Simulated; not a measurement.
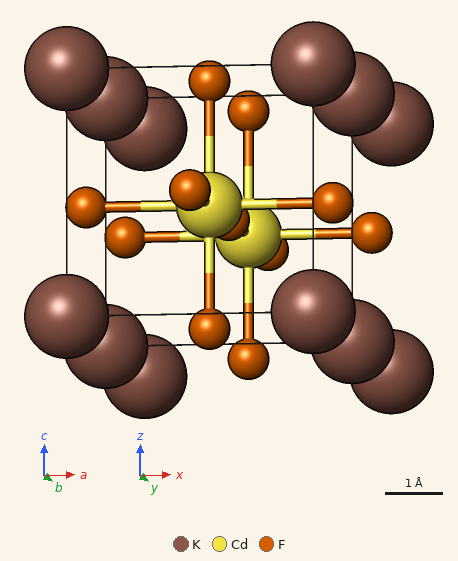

A scan of solid KCdF$_{3}$ (Pm-3m): the ratio of the cell's length along z to its lengths across, counted as 1 for the reference, is changed at fixed volume (a tetragonal or Bain path), with the atoms kept at their fractional coordinates. x, y and z are the Cartesian axes of the input. The picture shows the reference cell. The picture is a ball-and-stick view of the cell of the calculation, repeated 1 × 2 × 1 with one cell outlined, seen along the b axis, with a slight tilt.

These are results of an electronic-structure code, DFT LDA, scalar-relativistic, plane waves, PAW, not measurements. (plane-wave cutoff 420 eV; k-point mesh 6 × 6 × 6; occupations gaussian; smearing width 0.05 eV; no spin polarisation). Energies (free energies at the smearing named) are counted from the cell as listed in its source, which wasn't relaxed.

```
CELL_PARAMETERS angstrom
4.38209 0.00000 0.00000
0.00000 4.38209 0.00000
0.00000 0.00000 4.38209
ATOMIC_POSITIONS crystal
K 0.00000 0.00000 0.00000
Cd 0.50000 0.50000 0.50000
F 0.00000 0.50000 0.50000
F 0.50000 0.00000 0.50000
F 0.50000 0.50000 0.00000
```

> Give the energy at each point (the relative ratio: 0.650, 0.707, 0.780, 0.850, 0.920, 0.960, 1.000, 1.050, 1.100, 1.200, 1.300, 1.414, 1.500).

```
axial ratio over its reference value  E − E(ref) (meV/atom)
                               0.650                   1050
                               0.707                    580
                               0.780                    250
                               0.850                     93
                               0.920                     22
                               0.960                      5
                               1.000                      0
                               1.050                      6
                               1.100                     23
                               1.200                     82
                               1.300                    166
                               1.414                    290
                               1.500                    405
```

The lowest computed point lies at the relative ratio 1.00 (0 meV/atom). The end points stand at 1050 meV/atom (0.65) and 405 meV/atom (1.50). The unrelaxed reference is under a pressure of −3.5 GPa. The distortion takes the space group from Pm-3m to P4/mmm. At the relative ratio 1.50 the cell of the drawing goes a 4.382 → 3.828 Å, b 4.382 → 3.828 Å, c 4.382 → 5.742 Å.

Run times: 13 of the runs behind this (LDA single point; inputs of 5 atoms) took 1.7 to 5.5 s of wall time each (median 3.3 s), on one thread (processor not recorded). The program was a development build.
